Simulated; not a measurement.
Sr₂NCl

```
CELL_PARAMETERS angstrom
3.87886 0.00000 0.00000
-1.93943 3.35919 0.00000
0.00000 0.00000 20.84539
ATOMIC_POSITIONS crystal
N 0.33333 0.66667 0.16667
N 0.00000 0.00000 0.50000
N 0.66667 0.33333 0.83333
Cl 0.00000 0.00000 0.00000
Cl 0.66667 0.33333 0.33333
Cl 0.33333 0.66667 0.66667
Sr 0.00000 0.00000 0.23080
Sr 0.66667 0.33333 0.56413
Sr 0.33333 0.66667 0.89747
Sr 0.66667 0.33333 0.10253
Sr 0.33333 0.66667 0.43587
Sr 0.00000 0.00000 0.76920
```

Space group R-3m.

Theory: DFT, PAW plane waves, PBE.

Q: What can the converged electron localisation function tell about the bonding?

A: Sr–N (2.61 Å): the ELF peaks at about 0.80 in the valence shell of N, 0.7 Å from its nucleus, and drops to about 0.10 between the two atoms: a largely ionic contact.
Sr–Cl (3.10 Å): the ELF is about 0.10 at the midpoint (a closed-shell, largely ionic contact).

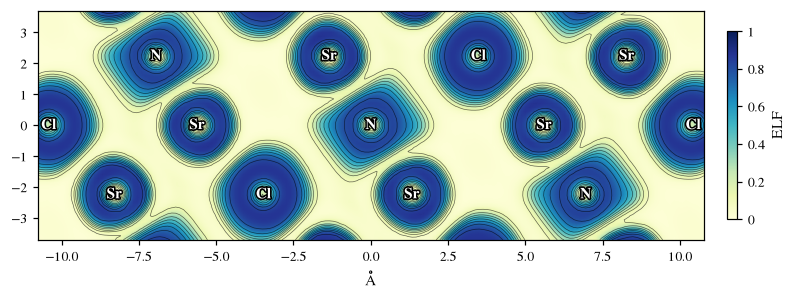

Computed electron localisation function on the (110) plane of the conventional cell. 

In a PAW calculation such maps are meaningful between the atoms, not at the nuclei.

The run behind this (4 atoms in its input) took 19 s (wall time) on one thread (processor not recorded). The program was a development build.
